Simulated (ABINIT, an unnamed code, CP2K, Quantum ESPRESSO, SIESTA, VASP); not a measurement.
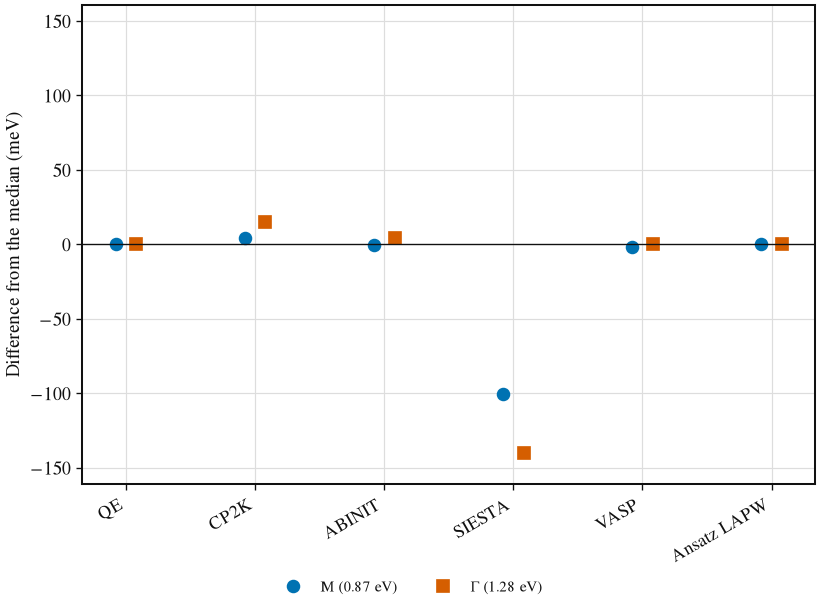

Lowest conduction level at each named k point, counted from the valence-band top at Γ, for ZrSeS, space group P1 (No. 1), 3 atoms in the cell, atoms moved at random, drawn with an rms of 0.05 Å; a = 3.75 Å, b = 3.75 Å, c = 6.23 Å, α = 90.00°, β = 90.00°, γ = 120.00°. Six programs ran PBE (no spin polarisation, no spin-orbit coupling) on the same cell and 8×8×5 k mesh. The plot shows each result less the median of the plane-wave and all-electron runs, which the legend gives. In reduced coordinates of the cell that was run, M is (0.5, 0, 0). The smallest gap over all k points computed is less than these values: 0.73 eV in ABINIT, from the valence top at Γ to the conduction bottom at (0.5, 0, 0.4) in reduced coordinates.

### What spread should one expect between these programs?

The plane-wave and all-electron programs (ABINIT, unnamed-code LAPW, Quantum ESPRESSO and VASP) agree within 5 meV at these points.

| program | kind | valence electrons | M (eV) | Γ (eV) |
| --- | --- | --- | --- | --- |
| Quantum ESPRESSO | plane waves | 24 | 0.875 | 1.283 |
| CP2K | local basis | 24 | 0.879 | 1.298 |
| ABINIT | plane waves | 24 | 0.874 | 1.287 |
| SIESTA | local basis | 34 | 0.774 | 1.143 |
| VASP | plane waves | 24 | 0.873 | 1.283 |
| unnamed-code LAPW | all-electron | – | 0.875 | 1.283 |

Settings. SSSP 1.3 efficiency PBE, 748 eV cutoff, Fermi-Dirac smearing of 0.05 eV (Quantum ESPRESSO). POTENTIAL_UZH Zr GTH-PBE-q12, Se GTH-PBE-q6, S GTH-PBE-q6; TZVP-MOLOPT-PBE-GTH basis, Fermi-Dirac smearing of 0.05 eV (CP2K). JTH PAW PBE v2.0, 544 eV cutoff, Fermi-Dirac smearing of 0.05 eV (ABINIT 10.8.3 (patched build)). PseudoDojo 0.4 standard (PBE files), Fermi-Dirac smearing of 0.05 eV (SIESTA 5.4.2). VASP PAW PBE potentials, release 64 (Zr_sv, Se, S), 520 eV cutoff, Fermi-Dirac smearing of 0.05 eV (VASP 6.6.1). all-electron LAPW, Fermi-Dirac smearing of 0.05 eV (unnamed code).

Spin-orbit coupling is left out, which matters for Se. LDA, GGA and most meta-GGA functionals understate gaps. The cell comes from a database of computed structures, and whether it is the stable form of this composition wasn't checked. CP2K and SIESTA: the basis of atomic orbitals isn't converged, which shifts gaps and empty levels.

The runs:

- ABINIT: on 1 thread of an Arm Neoverse V1, started by `abinit run.abi > log 2>&1`.
- unnamed code: 128 s of wall time on 2 threads of an Arm Neoverse V1, started by `dft run input.yaml --threads 2 --pin off --max-ram 6144MiB --backend cpu --events-out ev --progress --plain --runs-dir out`.
- Quantum ESPRESSO: on 1 thread of an Arm Neoverse V1, started by `OMP_NUM_THREADS=1 pw.x -in pw.in > pw.out`.
- VASP: on 1 core of an Intel Xeon Platinum 8488C (Sapphire Rapids), started by `mpirun -np 1 vasp_std > vasp.out`.
- CP2K: on 1 thread of an Arm Neoverse V2, started by `OMP_NUM_THREADS=1 cp2k.psmp -i zrses_scf.inp -o zrses_scf.out`.
- SIESTA: on 1 thread of an Arm Neoverse V2, started by `siesta < ZrSeS.fdf > ZrSeS.out 2>&1`.

Time is that of a single run on a shared host, so it is rough. A run may also have computed things that aren't shown. The unnamed code was a development build. The version of Quantum ESPRESSO was 7.5.
